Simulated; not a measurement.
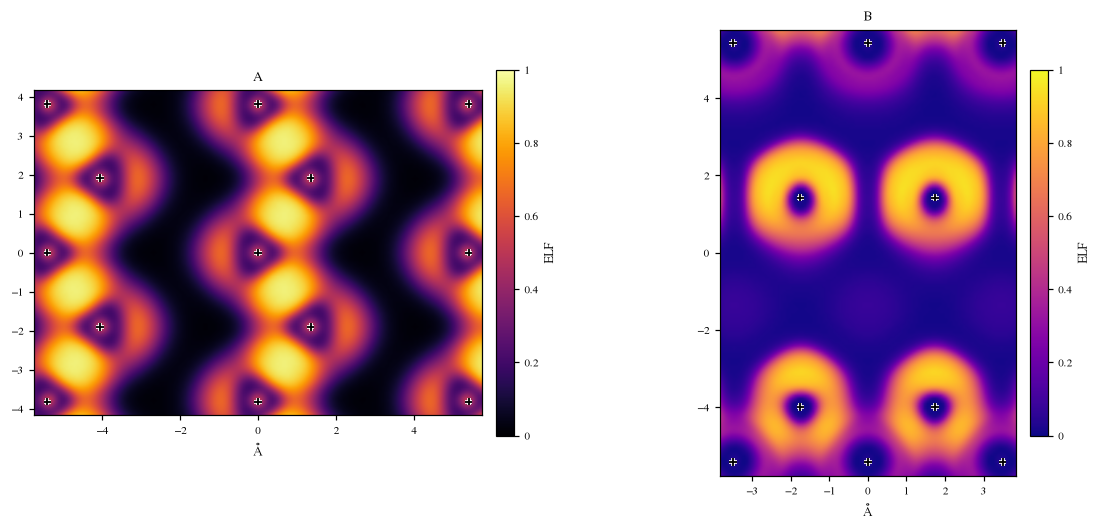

The electron localisation function of 2 systems, each on a plane through atoms (crosses mark nuclei in the plane).

Computed with DFT LDA, scalar-relativistic, plane waves, PAW.

System 1: Si, the (101) plane of the conventional cell. Space group Fd-3m; a structure from a database of computed crystals, not necessarily the ambient phase.

System 2: GeS₂, the (010) plane of the conventional cell. Space group P4₂/nmc; a structure from a database of computed crystals, not necessarily the ambient phase; computed pressure about −3 GPa in this cell.

```yaml
crystal:
  lattice:
    - [3.48580, 0.00000, 0.00000]
    - [0.00000, 3.48580, 0.00000]
    - [0.00000, 0.00000, 10.84329]
  atoms:
    - { symbol: Ge, position: [0.00000, 0.00000, 0.50000] }
    - { symbol: Ge, position: [0.50000, 0.50000, 0.00000] }
    - { symbol: S, position: [0.00000, 0.50000, 0.86866] }
    - { symbol: S, position: [0.00000, 0.50000, 0.36866] }
    - { symbol: S, position: [0.50000, 0.00000, 0.63134] }
    - { symbol: S, position: [0.50000, 0.00000, 0.13134] }
```

> Which map belongs to which system?

Panel A is system 1, Si: the plane holds Si. Si–Si (2.34 Å): the ELF peaks at about 0.95 between the atoms; a shared electron pair. Panel B is system 2, GeS₂: the plane holds Ge and S. Ge–S (2.25 Å): the ELF peaks at about 0.85 in the valence shell of S, 0.8 Å from its nucleus, and is about 0.75 at the midpoint.

Wall-clock times: LDA cell relaxation (2 atoms), 0.52 s on 8 threads of AMD EPYC 9R45 (Zen 5); LDA single point (6 atoms), 2.3 min on one thread of Intel Xeon Platinum 8259CL (Skylake/Cascade Lake). The times give a sense of scale, and aren't a controlled comparison. The hosts were shared, so the times are rough. The program was a development build.
